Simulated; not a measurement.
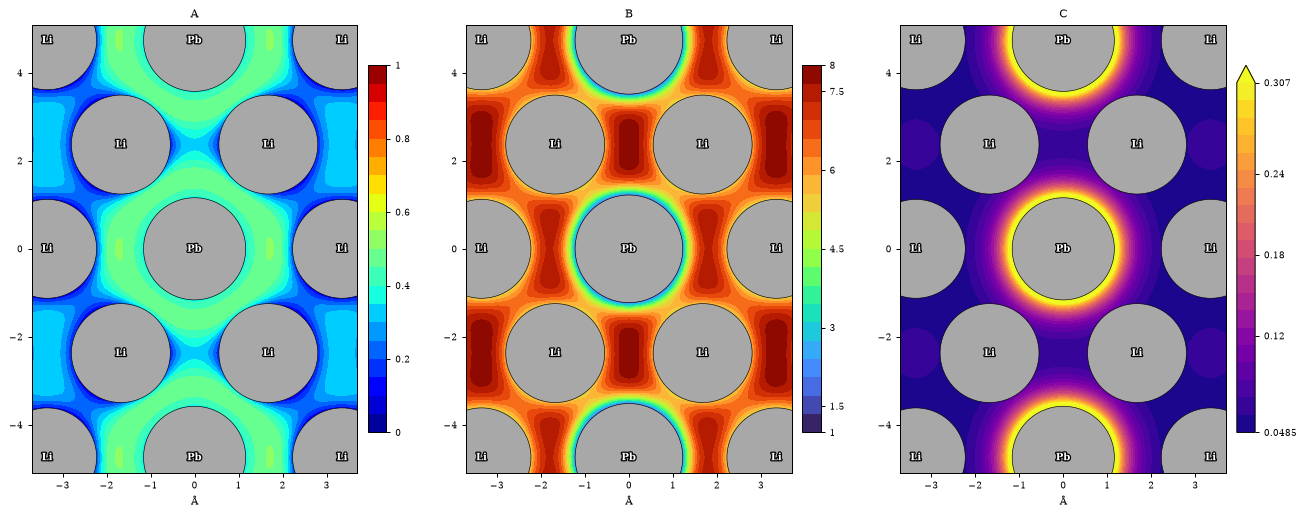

Li$_{3}$Pb: 3 fields on the (110) plane of the conventional cell, with unlabelled colour scales. Grey discs cover the atomic cores.

Space group Fm-3m.

Level of theory: DFT PBE, spin-orbit coupling, plane waves, PAW.

Q: Which field does each panel show? The fields are: electron localisation function, electrostatic potential energy of an electron and valence pseudo-density.

A: Panel A: electron localisation function. Panel B: electrostatic potential energy of an electron (low next to the atoms, rising into the space between them). Panel C: valence pseudo-density. From the grid: Li–Pb (2.90 Å): ρ at the midpoint is about 0.19 e/Å³; the ELF is about 0.50 at the midpoint. Li–Li (2.90 Å): the density is about 0.05 e/Å³ at the midpoint; the ELF is about 0.25 at the midpoint; no localised pair shows between them.

Timing: the PBE single point with spin-orbit coupling behind this (4 atoms in its input) took 13 s of wall time on 2 threads of Arm Neoverse V1, with a peak memory of 0.53 GiB. The host was shared with other jobs. The program was a development build.
